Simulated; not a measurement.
A periodic structure is given below.

Space group P6_3mc (No. 186). a = 2.653 Å, b = 2.653 Å, c = 5.904 Å, α = 90.00°, β = 90.00°, γ = 120.00°
```csv
atom,site,symmetry,x,y,z
Co,2b,3m.,0.3333,0.6667,0.0336
O,2b,3m.,0.3333,0.6667,0.3414
```

Question: Before looking at a picture, describe the arrangement of atoms.

Answer: It has the composition CoO. Space group: P6_3mc (No. 186). Lattice: primitive hexagonal. The cell has 4 atoms, namely 2 Co, 2 O. Each Co atom is coordinated by four O at 1.82 to 1.91 Å. Around each O lie four Co at 1.82 to 1.91 Å. Some metal-metal contacts may not be counted. The bonds build a three-dimensional framework.

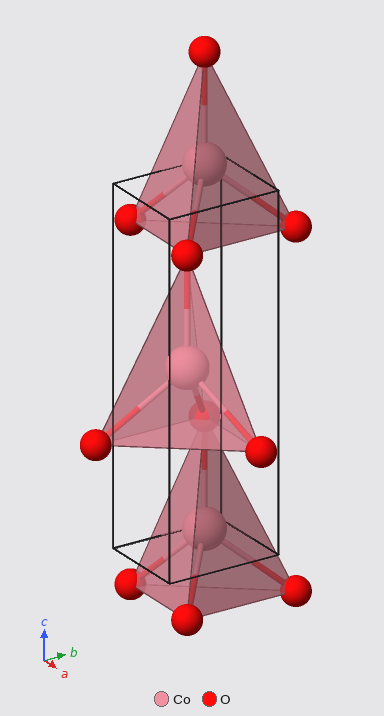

Shown here is a polyhedral view of the crystal, taken slightly off an axis. The conventional unit cell is outlined; an atom on or near a face, edge or corner is repeated at each equivalent position. Some atoms of the next cells are drawn as well.

Origin of the cell: a structure listed in the Materials Project. Earlier steps of the study, as a rule a relaxation of our own, may have changed the cell and positions, so they can lie some per cent off the listed ones. It was set up as input for a calculation with the program.

Time and hardware: the LDA phonon run behind this was stopped at its time limit after 67 min of wall time on 4 threads of Intel Xeon at 2.5 GHz (Skylake/Cascade Lake), with a peak memory of 6.9 GiB. The command was `dft run input.yaml --threads 4 --pin off --max-ram 12288MiB --backend cpu --events-out ev --progress --plain --runs-dir out`. The host was shared with other jobs. The program was a development build.
